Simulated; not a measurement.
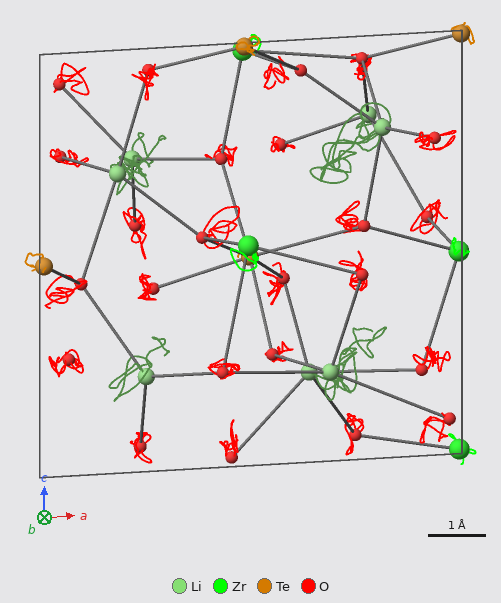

First-principles dynamics of Li2ZrTeO6 with a Li vacancy (39 atoms in the cell, charge -1), 400 fs long. It starts from the last geometry of an earlier run, with fresh velocities. Lines trace each atom's path, in the colour of its element; spheres stand at the starting positions. Seen along the b axis in the simulation cell.

These are results of an electronic-structure code, DFT PBE, scalar-relativistic, plane waves, PAW, not measurements. Settings: plane-wave cutoff 420 eV; k-point mesh 2 × 2 × 2; Fermi-Dirac smearing 0.05 eV; low-accuracy preset; Langevin thermostat (NVT); set temperature 1170 K; time step 1 fs; friction 0.01 per fs.

Question: Describe the motion.

Answer: In the second half of the run the atoms are, in the root-mean-square, this far from where they began (common drift taken out): Li 0.78 Å, O 0.33 Å, Zr 0.29 Å, Te 0.18 Å. Against the typical shortest distance between atoms in the first frame, about 1.9 Å, the Li atoms make wide excursions, while the Zr and Te and O atoms stay at their sites; the run is too short to say whether this is diffusion. Over the second half the temperature averages 1154 K (spread ±113 K). The potential energy in the second half lies on average 26.9 meV per atom below the first frame.

Limits of the set-up: the program's low-accuracy preset was used; the periodic images lie only 7.5 Å apart, so the values are limited by the cell's size; the cell is charged, on a uniform background, and energies carry no finite-size correction.

Cost: 26 min on 4 threads of Intel(R) Xeon(R) 6975P-C (Granite Rapids), on a shared host, peak memory 2.4 GiB.
